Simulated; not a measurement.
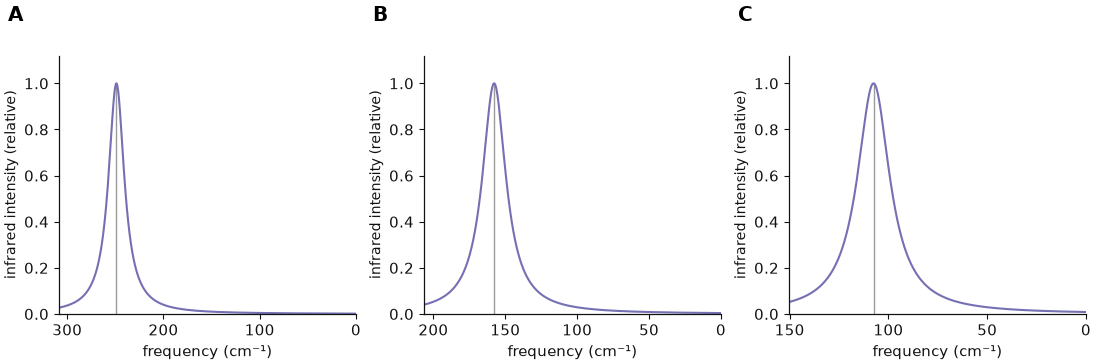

Each panel shows the infrared spectrum of the zone-centre phonons for one of these solids: CaF₂, Fm-3m (No. 225), 13.3 Å³/atom; Na₂Se, Fm-3m (No. 225), 25.9 Å³/atom; SrBr₂, Fm-3m (No. 225), 32.4 Å³/atom.

Calculation: perturbation theory at the zone centre of a relaxed insulator, optical modes (intensities summed over a level), dielectric tensors and Born charges, a negative frequency is imaginary, spin-unpolarised plane waves. Level: PBEsol.

### Which panel belongs to which solid?

A is CaF₂ (strongest line at 248.9, highest clear line at 248.9 cm⁻¹); B is Na₂Se (strongest line at 157.8, highest clear line at 157.8 cm⁻¹); C is SrBr₂ (strongest line at 107.5, highest clear line at 107.5 cm⁻¹).

For Na₂Se, limits of the calculation: response not fully shown to be converged on the k mesh.

Cost: 3 timed runs behind this (PBEsol phonon) took 4.8 to 42 s of wall time each, on 2 threads (processor not recorded). The program was a development build.
